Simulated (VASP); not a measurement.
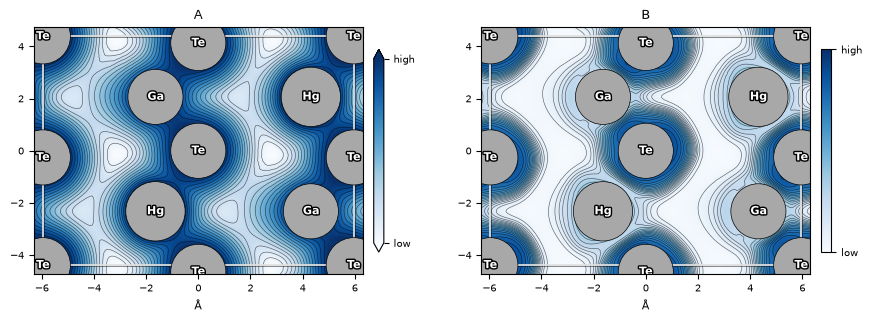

Ga2HgTe4: 2 fields on the (11̄0) plane of the conventional cell, with unlabelled colour scales. Grey discs cover the atomic cores.

Space group I-4; a cell that goes back to a database of computed crystals (as listed there, or changed since), not necessarily the ambient phase.

The calculation used VASP, Kohn-Sham DFT of a periodic cell, PBE, VASP PAW PBE potentials, recommended.

```yaml
crystal:
  lattice:
    - [6.20322, 0.00000, 0.00000]
    - [0.00000, 6.20322, 0.00000]
    - [0.00000, 0.00000, 11.91791]
  atoms:
    - { symbol: Hg, position: [0.00000, 0.00000, 0.00000] }
    - { symbol: Hg, position: [0.50000, 0.50000, 0.50000] }
    - { symbol: Te, position: [0.22527, 0.75425, 0.36219] }
    - { symbol: Te, position: [0.72527, 0.25425, 0.86219] }
    - { symbol: Te, position: [0.25425, 0.27473, 0.13781] }
    - { symbol: Te, position: [0.75425, 0.77473, 0.63781] }
    - { symbol: Te, position: [0.24575, 0.22527, 0.63781] }
    - { symbol: Te, position: [0.74575, 0.72527, 0.13781] }
    - { symbol: Te, position: [0.77473, 0.24575, 0.36219] }
    - { symbol: Te, position: [0.27473, 0.74575, 0.86219] }
    - { symbol: Ga, position: [0.50000, 0.00000, 0.25000] }
    - { symbol: Ga, position: [0.00000, 0.50000, 0.75000] }
    - { symbol: Ga, position: [0.00000, 0.00000, 0.50000] }
    - { symbol: Ga, position: [0.50000, 0.50000, 0.00000] }
```

Question: The panels show electron localisation function and valence pseudo-density in some order. Assign them.

Answer: Panel A: valence pseudo-density. Panel B: electron localisation function. From the grid: Ga–Te (2.64 Å): the density is about 0.43 e/Å³ at the midpoint; the ELF is about 0.80 at the midpoint. Hg–Te (2.84 Å): ρ at the midpoint is about 0.35 e/Å³; the ELF is about 0.45 at the midpoint and 0.30 at its lowest between the atoms.

Cost: the PBE single point behind this (7 atoms in its input) needed 13 min of wall time on one MPI rank of Intel Xeon Platinum 8259CL (Skylake/Cascade Lake). Command: `mpirun -np 1 vasp_std > vasp.out`. The host was shared with other jobs.
